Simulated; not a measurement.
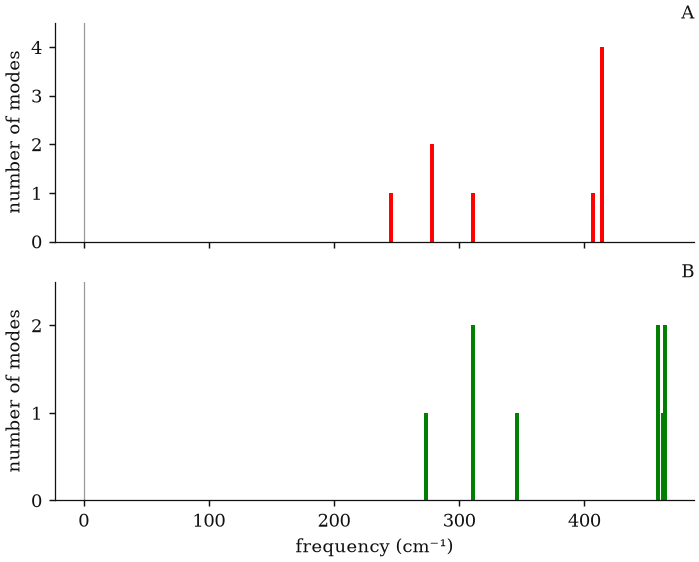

The figure compares two calculations of the zone-centre optical phonon frequencies (the three acoustic modes are left out). The first is for TiAl₃, space group I4/mmm (No. 139).

Structure:
```
Ti Al
1.0
    -1.83369    1.83369    4.08592
     1.83369   -1.83369    4.08592
     1.83369    1.83369   -4.08592
Ti Al
1 3
Cartesian
  0.0000 0.0000 0.0000
  0.0000 0.0000 4.0859
  0.0000 1.8337 2.0430
  1.8337 0.0000 2.0430
```

Computed with an electronic-structure code: harmonic phonon frequencies at the zone centre with atoms at rest in the given cell, without the long-range term of polar modes, the three translations left out, imaginary frequencies are negative; plane waves with PAW datasets, Γ-centred k mesh. Level: PBEsol, no spin polarisation.

```
       setting            value
   wave cutoff           420 eV
        k mesh         16×16×16
   occupations      Fermi–Dirac
smearing width          0.15 eV
      pressure           18 GPa
 phonon method  linear response
```

In the second, the cell is compressed by 7.9 % in volume, to 12.65 Å³/atom, with shape and atoms relaxed (pressure 35 GPa against 18).

**Which of A and B is the second calculation, and what did the change do?**

B. The highest mode rises from 413.8 to 464.6 cm⁻¹ (+12 %) and the lowest optical mode rises from 245.3 to 273.5 cm⁻¹ (+11 %). The shift of the highest mode amounts to a Grüneisen parameter of 1.41.

For both, limits of the calculation: metal sensitive to the k mesh.

Timing: of two timed runs behind this (PBEsol phonon), the shorter took 3.3 min of wall time and the longer 4 min, on one thread of Intel Xeon Platinum 8488C (Sapphire Rapids). Launch command: `dft run input.yaml --threads 1 --pin off --max-ram 3072MiB --backend cpu --events-out ev --progress --plain --runs-dir out`. The hosts were shared, so the times are rough. The program was a development build.
